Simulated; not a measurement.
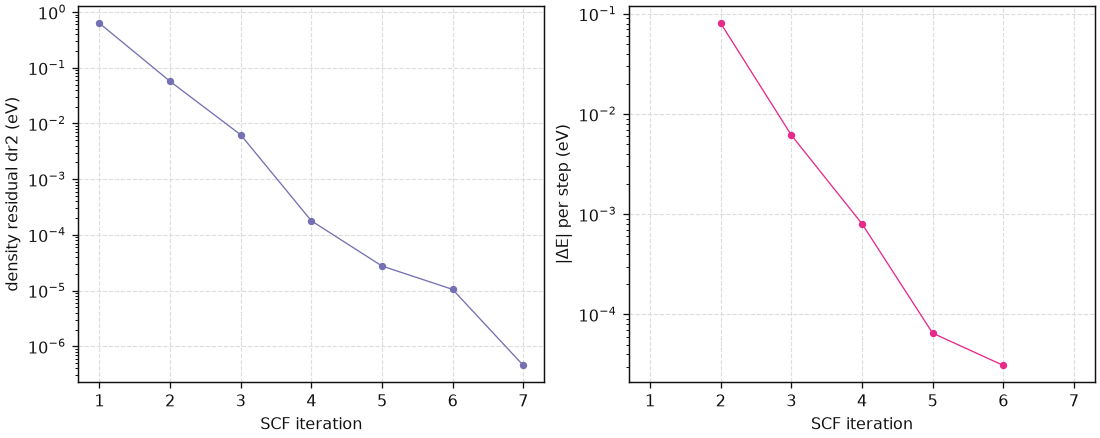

Plot: SCF iterations of a calculation: density residual dr2, step-to-step change of the Harris–Foulkes energy. The run: AlNi$_{3}$ (P1, 12 atoms in the cell), by DFT PBEsol, scalar-relativistic, plane waves, PAW; cutoff 420 eV, 14×14×5 k-mesh, Gaussian smearing of 0.15 eV, no spin polarisation. Energy differences below 3 × 10⁻⁶ eV aren't drawn. The starting density is a sum of atomic densities corrected by a trained network.

It did not finish: the time limit cut it off after 7 iterations. The residual is still falling at the last step (down to 5 × 10⁻⁷). From the first spectrum the program read the system as a metal and chose the Kerker preconditioner. The residual starts near 0.6 and ends near 5 × 10⁻⁷ eV.

The PBEsol single point behind this (12 atoms in its input) was stopped at its time limit after 4.8 min of wall time on 2 threads of Arm Neoverse V2, with a peak memory of 4.1 GiB. The host was shared, and the program was a development build.
